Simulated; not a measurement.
**Run report: Cs$_{2}$Se, geometry relaxation (part 1 of 2)**

- system: Cs$_{2}$Se (6 atoms in the cell)
- method: DFT PBE, scalar-relativistic, plane waves, PAW, no spin polarisation

The structure derives from a Materials Project entry. It belongs to a series of runs on one base structure; here: structure listed in a database for this formula (Fdd2, No. 43). Figures and captions count atoms from 1; the log counts them from 0 in places.

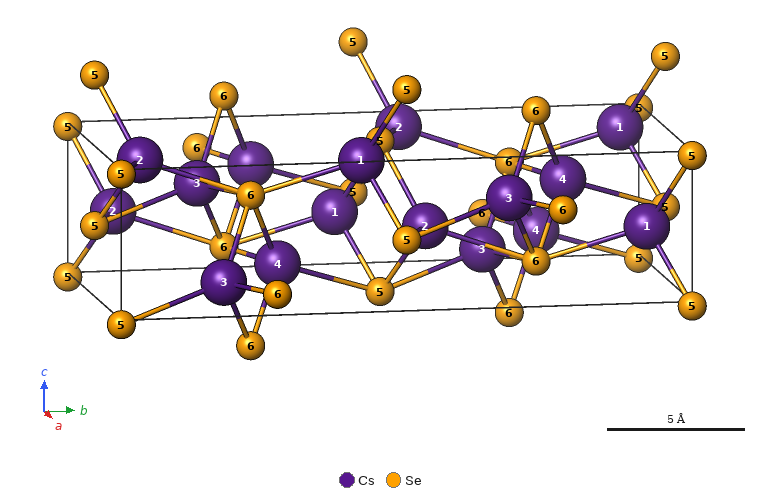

**Figure 1.** The input geometry (ball-and-stick view of the cell 4 times as large as that of the calculation, set on its symmetry axes, seen slightly off an axis; bonded neighbours outside the cell are drawn too; atoms are numbered from 1 in the order of the input).

## Key numbers

```csv
quantity,value
outcome,converged
space group (tolerance 0.01 Å),Fdd2 (43)
electrons treated,68
free energy,−33627.2599 eV
Fermi energy,4.775 eV
gap on the k-point mesh,1.79 eV
pressure,0.01 GPa
final volume,304.42 Å³
largest force (length of the vector) at the end,0.005 eV/Å
final cell,"a = 10.788 Å, b = 5.945 Å, c = 11.675 Å, α = 66.55°, β = 30.37°, γ = 83.09°"
hardware,"1 thread of Intel Xeon (Granite Rapids), 192 GiB of memory available, shared host"
wall time,2.7 min
peak memory,0.78 GiB
```

## The input
```yaml
crystal:
  lattice:
    - [0.0, 10.634712, 2.794029]
    - [5.214628, 0.0, 2.794029]
    - [5.214628, 10.634712, 0.0]
  atoms:
    - { symbol: Cs, position: [0.56281, 0.343442, 0.310692] }
    - { symbol: Cs, position: [0.343442, 0.56281, 0.783056] }
    - { symbol: Cs, position: [0.466944, 0.939308, 0.906558] }
    - { symbol: Cs, position: [0.939308, 0.466944, 0.68719] }
    - { symbol: Se, position: [0.970148, 0.970148, 0.029852] }
    - { symbol: Se, position: [0.220148, 0.220148, 0.279852] }
basis:
  ecutwfc: 420
kpoints:
  mp_grid: { grid: [6, 6, 6] }
hamiltonian:
  xc: pbe
scf:
  occupations: { method: gaussian, width: 0.02 }
output:
  forces: true
  stress: true
  eigenvalues: true
relax:
  adjacent_minimum: "off"
  f_tol: 0.01
  max_steps: 80
  cell: { stress_tol: 0.05 }
```

Launched with:
```bash
dft run input.yaml --threads 1 --pin off --max-ram 2560MiB --backend cpu --events-out ev --progress --plain --runs-dir out
```

## Output
```
basis.fft_grid_basis auto: the FFT boxes are laid along the combinations [[1, 1, -1], [0, 1, 0], [1, 0, 0]] of the cell's own vectors, 5.588, 5.916 and 10.996 Å long. The dense box has 40×40×75 points. Along the cell's own vectors, as sized, it would have 75×40×80, 2.00 times as many. basis.fft_grid_basis: typed keeps the cell's own vectors: state it where this run's energies or levels are differenced outside the engine with another run's, or held beside a run that keeps those vectors.
Engine: dft, x86_64-unknown-linux-gnu
Pseudopotentials: kind: paw
Pseudopotential: Cs, paw, valence charge 9, recommended cutoff 420 eV (normal), Cs.paw
Pseudopotential: Se, paw, valence charge 16, recommended cutoff 420 eV (normal), Se.paw
Functional definition: PBE
  parameter kappa = 0.804
  parameter beta = 0.06672455060314922
  exchange = pbe_x(kappa = kappa, mu = beta*pi^2/3)
  correlation = pbe_c(beta = beta)
Crystal: 6 atoms, lattice volume = 309.892 Å³
Basis set: ecut = 420 eV, 6059 PW (Γ), FFT grids on a1+a2−a3, a2, a1, exchange–correlation on 80×80×150 points (8 copies of the dense FFT grid, shifted against one another)
Bands: 41, of which v1, the nominal top of the filled ones, is band 34 counted from 1 (33 counted from 0)
Symmetry: 4 space group operations
Space group: Fdd2 (ITA 43), of the structure as read, at distance tolerance 6.8e-5 Å
k-points: 46 of 216 (time reversal used)
Non-local potential: Cs, projectors of the file, l = 0: 3, l = 1: 2, l = 2: 2, l = 3: 2
Non-local potential: Se, projectors of the file, l = 0: 2, l = 1: 2, l = 2: 3, l = 3: 1
PAW form: soft (Blöchl's): semilocal exchange-correlation on the pseudo side does not see the compensation charge
PAW one-centre angular grid: Cs, 194 points (default); XC on 64 Gauss nodes
PAW one-centre angular grid: Se, 590 points (default); XC on 64 Gauss nodes
Initial density: superposition of atomic densities (neutral atoms: chi_scale 0, normalization atom), corrected by the library's trained network
Initial wavefunctions: pseudopotential atomic-orbital guess
Functional: x = pbe(κ = 0.804, μ = 0.2195149727645171), c = pbe(β = 0.06672455060314922)
SCF iter   1: F=—  HF=-33627.255010 eV  |F-HF|=—  |Δ(HF+E_count)|=         —  Δρ=6.36e-4  dr2=2.86e-3  ethr=1.77e-3  ⟨swp⟩=12.3  Hψ=9301  notcnv=0
preconditioner: auto → Resta (q_TF=auto, 2.119 Å⁻¹)  ε∞=2.8  [insulator: Δε(μ)=1.753 eV  Ē_g=9.831 eV  σ=0.020 eV  W_gap=1.00  n_scr=40 (ndim 8)  ℏωp=13.3 eV  f_vac=0.151  D(μ)=0.00/eV (n_scr^D=0)  ε∞_Penn≈2.8]
SCF iter   2: F=—  HF=-33627.256596 eV  |F-HF|=—  |Δ(HF+E_count)|=   1.59e-3  Δρ=3.23e-4  dr2=3.91e-4  ethr=4.21e-6  ⟨swp⟩=2.7  Hψ=3632  notcnv=0  defer=108
SCF iter   3: F=—  HF=-33627.256894 eV  |F-HF|=—  |Δ(HF+E_count)|=   2.97e-4  Δρ=1.44e-4  dr2=7.80e-5  ethr=5.75e-7  ⟨swp⟩=2.0  Hψ=2715  notcnv=0  defer=108
SCF iter   4: F=—  HF=-33627.257099 eV  |F-HF|=—  |Δ(HF+E_count)|=   2.05e-4  Δρ=4.01e-5  dr2=6.93e-6  ethr=1.15e-7  ⟨swp⟩=2.0  Hψ=2720  notcnv=0  defer=108
SCF iter   5: F=—  HF=-33627.257110 eV  |F-HF|=—  |Δ(HF+E_count)|=   1.16e-5  Δρ=1.36e-5  dr2=7.57e-7  ethr=1.02e-8  ⟨swp⟩=2.0  Hψ=3338  notcnv=0  defer=108
SCF iter   6: F=-33627.257112 eV  HF=-33627.257112 eV  |F-HF|=9.85e-8  |Δ(HF+E_count)|=   1.73e-6  Δρ=2.78e-6  dr2=4.16e-8  ethr=1.47e-10  ⟨swp⟩=11.5  Hψ=8547  notcnv=0
SCF 1 converged in 6 iterations: F = -33627.257112 eV  dr2 = 4.16e-8
  greatest PAW one-centre occupation: 1.000 electrons in one spin orbital (limit 2), on the Se atom at site 5 (counted from 0), in its partial waves of l = 2
relax step   1: F+E_penalty+E_count = -33627.25711228 eV  Δ(F+E_penalty+E_count) = +0.000e0 eV  max|allowed force component| = 2.420e-2 eV/Å  Δτ_max = 0.0000 Å  P = -0.069 GPa  Ω = 309.892 Å³  (6 SCF iters, dr2 threshold 1.00e-7 eV, accepted)
Crystal: 6 atoms, lattice volume = 309.136 Å³
Basis set: ecut = 420 eV, 6027 PW (Γ), FFT grids on a1+a2−a3, a2, a1, exchange–correlation on 80×80×150 points (8 copies of the dense FFT grid, shifted against one another)
Initial density: handed on by an earlier stage of this run
Initial wavefunctions: those handed on with the density
iter 1 solved again at ethr=4.28e-7 eV; its pass at ethr=3.10e-3 eV (dr2=2.91e-4 eV) is discarded
SCF iter   1: F=—  HF=-33627.258253 eV  |F-HF|=—  |Δ(HF+E_count)|=         —  Δρ=2.52e-4  dr2=2.92e-4  ethr=4.28e-7  ⟨swp⟩=3.0  Hψ=9730  notcnv=0
preconditioner: auto → Resta (q_TF=auto, 2.120 Å⁻¹)  ε∞=2.8  [insulator: Δε(μ)=1.748 eV  Ē_g=9.828 eV  σ=0.020 eV  W_gap=1.00  n_scr=40 (ndim 8)  ℏωp=13.4 eV  f_vac=0.150  D(μ)=0.00/eV (n_scr^D=0)  ε∞_Penn≈2.8]
SCF iter   2: F=—  HF=-33627.258183 eV  |F-HF|=—  |Δ(HF+E_count)|=   7.07e-5  Δρ=1.10e-4  dr2=4.62e-5  ethr=4.28e-7  ⟨swp⟩=2.4  Hψ=2611  notcnv=0
SCF iter   3: F=—  HF=-33627.258180 eV  |F-HF|=—  |Δ(HF+E_count)|=   2.78e-6  Δρ=2.91e-5  dr2=3.40e-6  ethr=6.79e-8  ⟨swp⟩=2.0  Hψ=3056  notcnv=0
SCF iter   4: F=—  HF=-33627.258253 eV  |F-HF|=—  |Δ(HF+E_count)|=   7.28e-5  Δρ=9.65e-6  dr2=4.14e-7  ethr=5.00e-9  ⟨swp⟩=2.0  Hψ=3450  notcnv=0
SCF iter   5: F=—  HF=-33627.258253 eV  |F-HF|=—  |Δ(HF+E_count)|=   3.82e-7  Δρ=2.59e-6  dr2=3.72e-8  ethr=6.08e-10  ⟨swp⟩=2.3  Hψ=2846  notcnv=0
SCF iter   6: F=-33627.258253 eV  HF=-33627.258253 eV  |F-HF|=4.61e-9  |Δ(HF+E_count)|=   8.58e-8  Δρ=5.84e-7  dr2=1.91e-9  ethr=5.38e-11  ⟨swp⟩=6.1  Hψ=7635  notcnv=0
SCF 2 converged in 6 iterations: F = -33627.258253 eV  dr2 = 1.91e-9
relax step   2: F+E_penalty+E_count = -33627.25825317 eV  Δ(F+E_penalty+E_count) = -1.141e-3 eV  max|allowed force component| = 1.399e-2 eV/Å  Δτ_max = 0.0103 Å  P = -0.050 GPa  Ω = 309.136 Å³  energy of the carried Pulay correction = +5.664e-6 eV  (6 SCF iters, dr2 threshold 3.66e-8 eV, accepted)
Crystal: 6 atoms, lattice volume = 307.189 Å³
Basis set: ecut = 420 eV, 5979 PW (Γ), FFT grids on a1+a2−a3, a2, a1, exchange–correlation on 80×80×150 points (8 copies of the dense FFT grid, shifted against one another)
iter 1 solved again at ethr=1.58e-6 eV; its pass at ethr=3.10e-3 eV (dr2=1.08e-3 eV) is discarded
SCF iter   1: F=—  HF=-33627.259350 eV  |F-HF|=—  |Δ(HF+E_count)|=         —  Δρ=4.56e-4  dr2=1.08e-3  ethr=1.58e-6  ⟨swp⟩=3.0  Hψ=9989  notcnv=0
preconditioner: auto → Resta (q_TF=auto, 2.122 Å⁻¹)  ε∞=2.9  [insulator: Δε(μ)=1.751 eV  Ē_g=9.832 eV  σ=0.020 eV  W_gap=1.00  n_scr=40 (ndim 8)  ℏωp=13.4 eV  f_vac=0.148  D(μ)=0.00/eV (n_scr^D=0)  ε∞_Penn≈2.9]
SCF iter   2: F=—  HF=-33627.259083 eV  |F-HF|=—  |Δ(HF+E_count)|=   2.67e-4  Δρ=1.81e-4  dr2=1.30e-4  ethr=1.58e-6  ⟨swp⟩=2.0  Hψ=2605  notcnv=0
SCF iter   3: F=—  HF=-33627.259064 eV  |F-HF|=—  |Δ(HF+E_count)|=   1.86e-5  Δρ=5.88e-5  dr2=1.26e-5  ethr=1.92e-7  ⟨swp⟩=2.4  Hψ=3219  notcnv=0
SCF iter   4: F=—  HF=-33627.259072 eV  |F-HF|=—  |Δ(HF+E_count)|=   7.98e-6  Δρ=1.87e-5  dr2=1.66e-6  ethr=1.85e-8  ⟨swp⟩=2.0  Hψ=3450  notcnv=0
SCF iter   5: F=—  HF=-33627.259147 eV  |F-HF|=—  |Δ(HF+E_count)|=   7.46e-5  Δρ=4.80e-6  dr2=1.52e-7  ethr=2.44e-9  ⟨swp⟩=2.1  Hψ=2829  notcnv=0
SCF iter   6: F=-33627.259147 eV  HF=-33627.259147 eV  |F-HF|=2.58e-8  |Δ(HF+E_count)|=   3.89e-7  Δρ=1.28e-6  dr2=1.13e-8  ethr=1.80e-11  ⟨swp⟩=4.6  Hψ=9049  notcnv=0
SCF 3 converged in 6 iterations: F = -33627.259147 eV  dr2 = 1.13e-8
relax step   3: F+E_penalty+E_count = -33627.25914750 eV  Δ(F+E_penalty+E_count) = -8.943e-4 eV  max|allowed force component| = 2.017e-3 eV/Å  Δτ_max = 0.0165 Å  P = -0.003 GPa  Ω = 307.189 Å³  energy of the carried Pulay correction = +2.033e-5 eV  (6 SCF iters, dr2 threshold 1.22e-8 eV, accepted)
Crystal: 6 atoms, lattice volume = 306.806 Å³
iter 1 solved again at ethr=7.12e-8 eV; its pass at ethr=3.10e-3 eV (dr2=4.84e-5 eV) is discarded
SCF iter   1: F=—  HF=-33627.259209 eV  |F-HF|=—  |Δ(HF+E_count)|=         —  Δρ=8.50e-5  dr2=3.72e-5  ethr=7.12e-8  ⟨swp⟩=3.0  Hψ=10197  notcnv=0
preconditioner: auto → Resta (q_TF=auto, 2.122 Å⁻¹)  ε∞=2.9  [insulator: Δε(μ)=1.765 eV  Ē_g=9.838 eV  σ=0.020 eV  W_gap=1.00  n_scr=40 (ndim 8)  ℏωp=13.4 eV  f_vac=0.148  D(μ)=0.00/eV (n_scr^D=0)  ε∞_Penn≈2.9]
SCF iter   2: F=—  HF=-33627.259208 eV  |F-HF|=—  |Δ(HF+E_count)|=   1.07e-6  Δρ=3.16e-5  dr2=3.65e-6  ethr=5.47e-8  ⟨swp⟩=2.1  Hψ=2787  notcnv=0
SCF iter   3: F=—  HF=-33627.259280 eV  |F-HF|=—  |Δ(HF+E_count)|=   7.22e-5  Δρ=1.28e-5  dr2=6.96e-7  ethr=5.37e-9  ⟨swp⟩=2.0  Hψ=3283  notcnv=0
SCF iter   4: F=—  HF=-33627.259281 eV  |F-HF|=—  |Δ(HF+E_count)|=   3.07e-7  Δρ=3.87e-6  dr2=8.76e-8  ethr=1.02e-9  ⟨swp⟩=2.0  Hψ=2806  notcnv=0
SCF iter   5: F=—  HF=-33627.259281 eV  |F-HF|=—  |Δ(HF+E_count)|=   9.25e-8  Δρ=1.06e-6  dr2=5.72e-9  ethr=1.29e-10  ⟨swp⟩=2.0  Hψ=2806  notcnv=0
SCF iter   6: F=—  HF=-33627.259281 eV  |F-HF|=—  |Δ(HF+E_count)|=   1.35e-8  Δρ=2.16e-7  dr2=2.72e-10  ethr=8.41e-12  ⟨swp⟩=2.2  Hψ=2948  notcnv=0
SCF iter   7: F=-33627.259281 eV  HF=-33627.259281 eV  |F-HF|=2.18e-11  |Δ(HF+E_count)|=  8.08e-10  Δρ=5.69e-8  dr2=2.15e-11  ethr=1.00e-12  ⟨swp⟩=5.4  Hψ=6886  notcnv=0
SCF 4 converged in 7 iterations: F = -33627.259281 eV  dr2 = 2.15e-11
relax step   4: F+E_penalty+E_count = -33627.25928071 eV  Δ(F+E_penalty+E_count) = -1.332e-4 eV  max|allowed force component| = 2.247e-3 eV/Å  Δτ_max = 0.0017 Å  P = +0.002 GPa  Ω = 306.806 Å³  energy of the carried Pulay correction = +2.322e-5 eV  (7 SCF iters, accepted)
Crystal: 6 atoms, lattice volume = 304.421 Å³
Basis set: ecut = 420 eV, 5919 PW (Γ), FFT grids on a1+a2−a3, a2, a1, exchange–correlation on 80×80×150 points (8 copies of the dense FFT grid, shifted against one another)
iter 1 solved again at ethr=2.70e-6 eV; its pass at ethr=3.10e-3 eV (dr2=1.84e-3 eV) is discarded
SCF iter   1: F=—  HF=-33627.260132 eV  |F-HF|=—  |Δ(HF+E_count)|=         —  Δρ=6.21e-4  dr2=1.75e-3  ethr=2.70e-6  ⟨swp⟩=3.0  Hψ=10717  notcnv=0
preconditioner: auto → Resta (q_TF=auto, 2.125 Å⁻¹)  ε∞=2.9  [insulator: Δε(μ)=1.768 eV  Ē_g=9.844 eV  σ=0.020 eV  W_gap=1.00  n_scr=40 (ndim 8)  ℏωp=13.5 eV  f_vac=0.144  D(μ)=0.00/eV (n_scr^D=0)  ε∞_Penn≈2.9]
SCF iter   2: F=—  HF=-33627.259806 eV  |F-HF|=—  |Δ(HF+E_count)|=   3.26e-4  Δρ=2.46e-4  dr2=1.96e-4  ethr=2.57e-6  ⟨swp⟩=2.0  Hψ=2804  notcnv=0
SCF iter   3: F=—  HF=-33627.259817 eV  |F-HF|=—  |Δ(HF+E_count)|=   1.09e-5  Δρ=9.72e-5  dr2=4.02e-5  ethr=2.89e-7  ⟨swp⟩=2.2  Hψ=3265  notcnv=0
SCF iter   4: F=—  HF=-33627.259838 eV  |F-HF|=—  |Δ(HF+E_count)|=   2.08e-5  Δρ=3.06e-5  dr2=5.05e-6  ethr=5.91e-8  ⟨swp⟩=2.0  Hψ=3174  notcnv=0
SCF iter   5: F=—  HF=-33627.259913 eV  |F-HF|=—  |Δ(HF+E_count)|=   7.50e-5  Δρ=8.46e-6  dr2=2.85e-7  ethr=7.43e-9  ⟨swp⟩=2.0  Hψ=3448  notcnv=0
SCF iter   6: F=—  HF=-33627.259914 eV  |F-HF|=—  |Δ(HF+E_count)|=   5.52e-7  Δρ=1.60e-6  dr2=1.20e-8  ethr=4.20e-10  ⟨swp⟩=2.0  Hψ=2834  notcnv=0
SCF iter   7: F=—  HF=-33627.259914 eV  |F-HF|=—  |Δ(HF+E_count)|=   3.12e-8  Δρ=3.81e-7  dr2=7.92e-10  ethr=1.77e-11  ⟨swp⟩=2.0  Hψ=3450  notcnv=0
SCF iter   8: F=-33627.259914 eV  HF=-33627.259914 eV  |F-HF|=8.73e-11  |Δ(HF+E_count)|=   2.09e-9  Δρ=1.05e-7  dr2=4.23e-11  ethr=1.00e-12  ⟨swp⟩=3.6  Hψ=8219  notcnv=0
SCF 5 converged in 8 iterations: F = -33627.259914 eV  dr2 = 4.23e-11
relax step   5: F+E_penalty+E_count = -33627.25991374 eV  Δ(F+E_penalty+E_count) = -6.330e-4 eV  max|allowed force component| = 4.429e-3 eV/Å  Δτ_max = 0.0089 Å  P = +0.014 GPa  Ω = 304.421 Å³  energy of the carried Pulay correction = +4.132e-5 eV  (8 SCF iters, accepted)
Initial wavefunctions: pseudopotential atomic-orbital guess (no wavefunctions were taken with the density)
iter 1 solved again at ethr=1.62e-6 eV; its pass at ethr=3.10e-3 eV (dr2=1.10e-3 eV) is discarded
```
